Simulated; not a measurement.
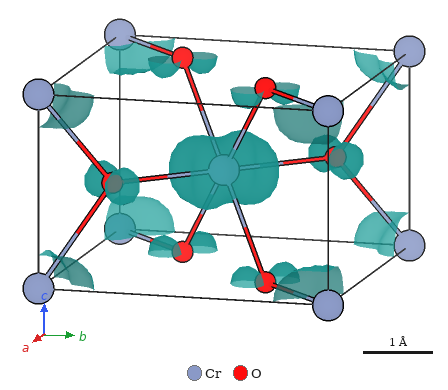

Figure. CrO2. Density of the Kohn–Sham states from 0.0 to +1.2 eV about the Fermi level (the empty states just over the Fermi level), scaled to one electron a cell: teal surface at 0.08 1/Å³, in the conventional cell seen slightly off an axis.

Space group P4_2/mnm; the calculation finds a residual pressure of about 2 GPa at this fixed cell; spin-polarised. It comes out metallic at this level (no Hubbard term), which in such compounds can be an artefact. Net moment 4.0 μB in the 6-atom cell of the calculation; not all magnetic orders were tried.

Method: DFT PBE, scalar-relativistic, plane waves, PAW.

In a PAW calculation such maps are meaningful between the atoms, not at the nuclei.

### What is the character of these states?

Löwdin projections on the PAW files' atomic orbitals give Cr 3d (65 %) and O 2p (30 %).
In space (atomic cells sized by Bader volumes) the density divides as Cr about 65 % and O about 35 %.
It nearly vanishes midway along the shortest Cr–O contact.
It nearly vanishes midway along the shortest Cr–Cr contact.
Its net spin polarisation is +44 % (up less down).
Little of the density lies between the atoms' surroundings.

Timing: of two timed runs behind this (inputs of 6 atoms), the shorter needed 21 s of wall time and the longer 95 s, on 2 threads of Intel Xeon at 2.5 GHz (Skylake/Cascade Lake). Launch command: `dft run input.yaml --threads 2 --pin off --max-ram 4096MiB --backend cpu --events-out ev --progress --plain --runs-dir out`. The hosts were shared, and the program was a development build.
